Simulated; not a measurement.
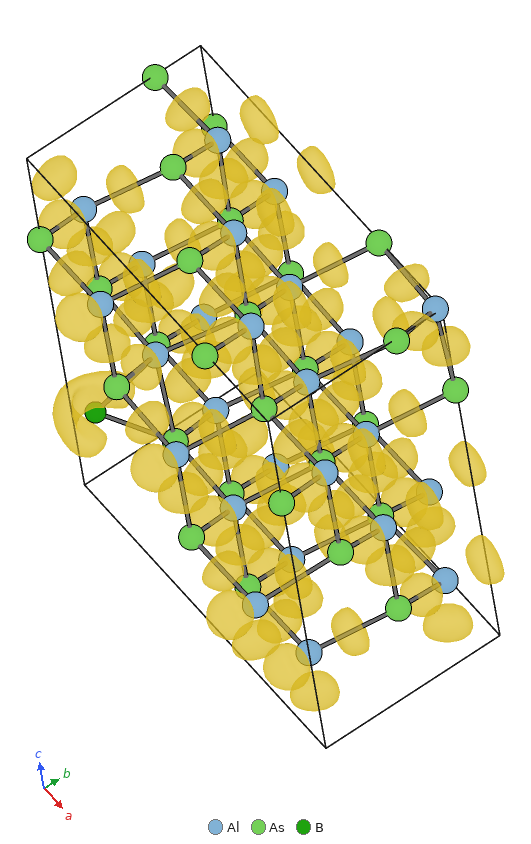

Al16BAs16 (cell with a defect). Isosurface of the ELF at 0.8 (yellow), seen slightly off an axis. Core shells and regions of very low density are left out. Sticks mark near contacts.

Spin-polarised.

Computed with an electronic-structure code, DFT PBE, scalar-relativistic, plane waves, PAW.

Core electrons are frozen (PAW), and the valence fields are smoothed inside the atomic spheres.

What do the ELF domains correspond to?

The ELF exceeds this value in 62 regions between bonded Al–As atoms (shared pairs) and one region on B in which the atom's valence shell and bonds are merged, counted in one cell of 33 atoms. Any copies at cell faces, edges or corners count once.

Values along the shortest contacts:
Al–B (2.18 Å): the ELF peaks at about 0.90 in the valence shell of B, 0.8 Å from its nucleus, and is about 0.90 at the midpoint. B–As (2.20 Å): the ELF peaks at about 0.75 between the atoms.

The PBE relaxation behind this (33 atoms in its input) needed 16 min on 4 threads of Arm Neoverse V1, with a peak memory of 2.9 GiB. The host was shared, and the program was a development build.
